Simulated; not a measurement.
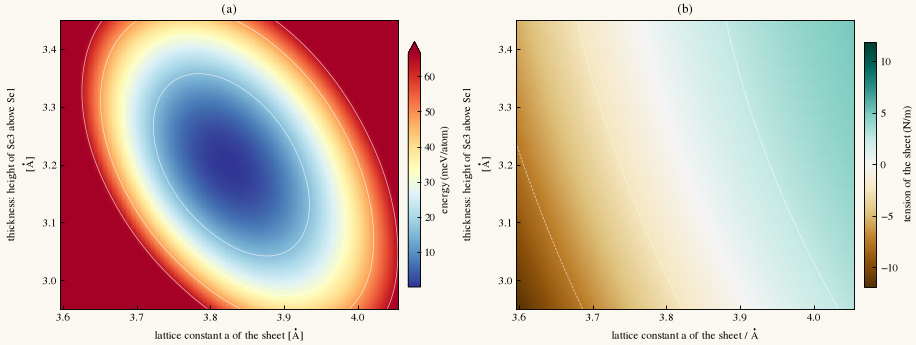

A two-dimensional sheet of SnSe₂ (3 atoms in the cell). 
- The lattice constant and the thickness of a sheet are varied, nothing relaxed.
- The first coordinate is: lattice constant a of the sheet (both vectors scaled alike); the second: thickness: height of Se3 above Se1, all heights scaled alike.
- The grid has 7 × 7 points.
- Points are written as (first, second).
- Energies are in meV/atom, from the lowest grid point.
- Theory: DFT PBE+D3(BJ), scalar-relativistic, plane waves, PAW. Settings: cutoff 420 eV, k-mesh 9×9×1, gaussian smearing 0.02 eV, no spin polarisation.

Panel (a) is the energy and panel (b) the computed tension of the sheet on the same grid.

In the figure: a smooth colour map with a few white contour lines, one colour for all values above the top of the scale. Between grid points the surface is interpolated.

How does the tension of the sheet vary over the map, and what is it at the lowest grid point?

Answer. It runs from −11.9 N/m at (3.596 Å, 2.951 Å) to 5.0 N/m at (4.055 Å, 3.450 Å). At the lowest grid point, (3.825 Å, 3.201 Å), it is 0.0 N/m.

| second ↓, first → | 3.596 | 3.672 | 3.749 | 3.825 | 3.902 | 3.978 | 4.055 |
| --- | --- | --- | --- | --- | --- | --- | --- |
| 3.450 | −5.5 | −2.7 | −0.4 | 1.4 | 2.9 | 4.0 | 5.0 |
| 3.367 | −6.2 | −3.3 | −0.9 | 1.0 | 2.6 | 3.8 | 4.8 |
| 3.284 | −7.0 | −3.9 | −1.4 | 0.6 | 2.2 | 3.5 | 4.6 |
| 3.201 | −7.9 | −4.8 | −2.1 | 0.0 | 1.8 | 3.2 | 4.3 |
| 3.118 | −9.1 | −5.7 | −2.9 | −0.7 | 1.2 | 2.7 | 3.9 |
| 3.034 | −10.4 | −6.8 | −3.9 | −1.5 | 0.5 | 2.1 | 3.4 |
| 2.951 | −11.9 | −8.1 | −5.0 | −2.4 | −0.3 | 1.5 | 2.9 |

Cost: the run behind this (3 atoms in its input) took 6.2 min of wall time on one thread of Arm Neoverse V2. Launch command: `dft run input.yaml --threads 1 --pin off --max-ram 3072MiB --backend cpu --events-out ev --progress --plain --runs-dir out`. The host was shared, so the time is rough. The program was a development build.
